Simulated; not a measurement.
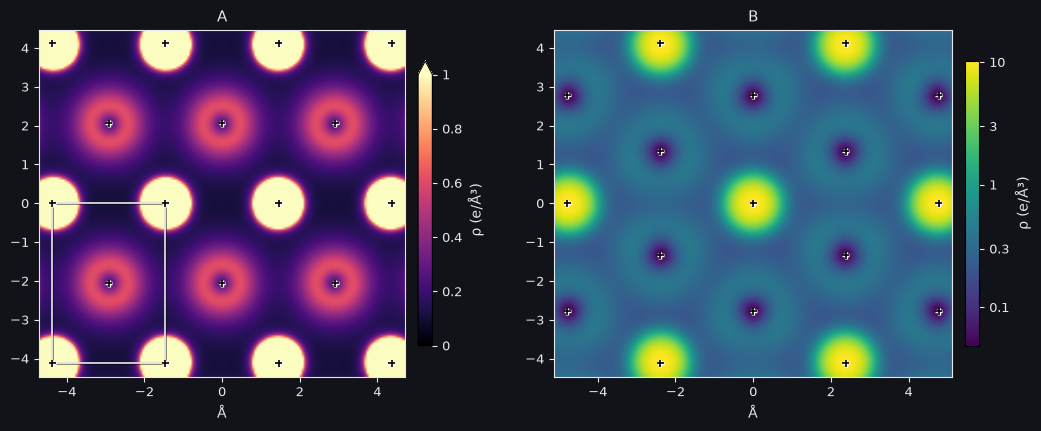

The valence charge density (pseudo) of 2 systems, each on a plane through atoms (crosses mark nuclei in the plane).

All numbers below come from Kohn-Sham DFT of a periodic cell, PBE, built-in PAW.

System 1: TiSi₂, the (001) plane of the conventional cell. Space group Fddd; a cell that goes back to a database of computed crystals (as listed there, or changed since), not necessarily the ambient phase; computed pressure about 2 GPa in this cell.

System 2: MgB, the (011) plane of the conventional cell. Space group Pm-3m; a generated structure, not necessarily the stable one.

```
Mg B
1.0
     2.91432    0.00000    0.00000
     0.00000    2.91432    0.00000
     0.00000    0.00000    2.91432
Mg B
1 1
Direct
  0.00000 0.00000 0.00000
  0.50000 0.50000 0.50000
```

### Match each panel to its system.

Panel A is system 2, MgB: the plane holds Mg and B. Mg–B (2.52 Å): ρ at the midpoint is about 0.2 e/Å³. Panel B is system 1, TiSi₂: the plane holds Ti and Si. Ti–Si (2.74 Å): ρ at the midpoint is about 0.27 e/Å³.

Of two timed runs behind this (PBE single point; inputs of 2 to 6 atoms), the shorter took 0.66 s of wall time and the longer 7.2 s, on 1 to 2 threads of Intel Xeon at 2.3 GHz or Intel Xeon at 2.7 GHz. The hosts were shared, and the program was a development build.
